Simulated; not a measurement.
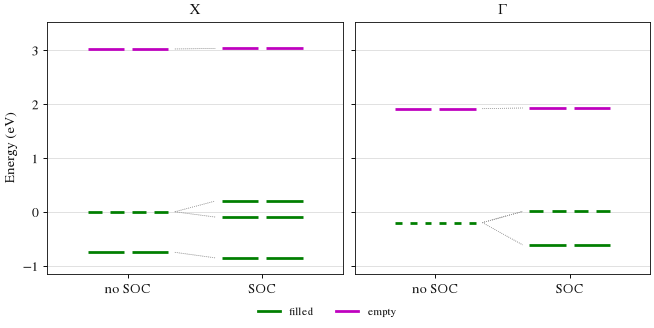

Levels at X and Γ, each bar one state with spin counted. Zero is the valence top without spin-orbit coupling, and the two sets are aligned on the mean of the six top valence states at X.

System: antifluorite-type Rb₂Te, space group Fm-3m (No. 225), 3 atoms in the primitive cell, relaxed with r2SCAN; cubic a = 8.552 Å. Run without spin-orbit coupling: PBE, built-in PAW set, 6×6×6 k mesh, 420 eV cutoff, Fermi-Dirac smearing of 0.02 eV. Run with it: PBE, built-in PAW set, 6×6×6 k mesh, 420 eV cutoff, fixed occupations. Neither carries moments.

Q: How does spin-orbit coupling change the valence top at X?

A: Without it a twofold level lies 0.753 eV above a single one. The coupling mixes them into three pairs, the lower two 0.297 and 1.055 eV under the top one.

Q: What happens to the direct gaps?

A: The vertical gap goes from 3.02 to 2.83 eV at X and from 2.12 to 1.92 eV at Γ.

Q: And the smallest gap over all k points computed?

A: It narrows from 1.92 eV (valence top at X, conduction bottom at Γ) to 1.73 eV.

LDA, GGA and most meta-GGA functionals understate gaps. The cell comes from a database of computed structures, and whether it is the stable form of this composition wasn't checked.

Of two timed runs behind this (inputs of 3 atoms), the shorter needed 3.2 s of wall time and the longer 14 s, on 2 threads of Arm Neoverse V2. Of these: PBE band structure, 3.2 s. Launch command: `dft run input.yaml --threads 2 --pin off --max-ram 2211MiB --backend cpu --events-out ev --progress --plain --runs-dir out`. The hosts were shared, so the times are rough. The program was a development build.
